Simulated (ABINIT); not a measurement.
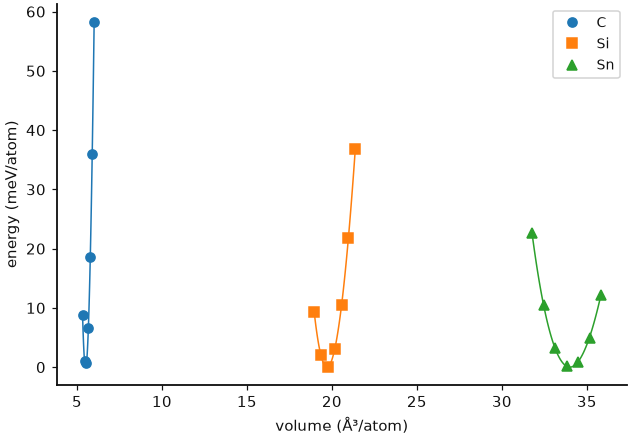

Figure. Energy against volume, with one curve for each element, for C, Si and Sn (all in space group Fd-3m (No. 227)).

Settings that differ: C: wave cutoff 544 eV, k mesh 13×13×13; Si: wave cutoff 408 eV, k mesh 8×8×8; Sn: wave cutoff 408 eV, k mesh 7×7×7.

The fitted equilibrium volumes, smallest first, are C 5.509, Si 19.710, Sn 34.000 Å³/atom. The fitted bulk moduli, smallest first, are Sn 43.8, Si 96.9, C 466.6 GPa.

How it was computed, with ABINIT 10.8.3: plane-wave DFT, no spin polarisation; energies at scaled volumes of the given cell, shape and fractions fixed, counted from the fit's minimum, third-order Birch-Murnaghan fit. Level: LDA-PZ.

occupations Fermi–Dirac; smearing width 0.05 eV; potentials JTH PAW LDA v2.0.

Caveats: pressures at fixed basis lie under the slope of the energies; the cutoff is too low for a sound stress, which is left out (Sn).

Time and hardware: 3 timed runs behind this (LDA-PZ equation of state; inputs of 2 atoms) took 22 to 85 s of wall time each, on one thread of Arm Neoverse V1 or Arm Neoverse V2. Launch command: `abinit run.abi > log 2>&1`. The hosts were shared, so the times are rough.
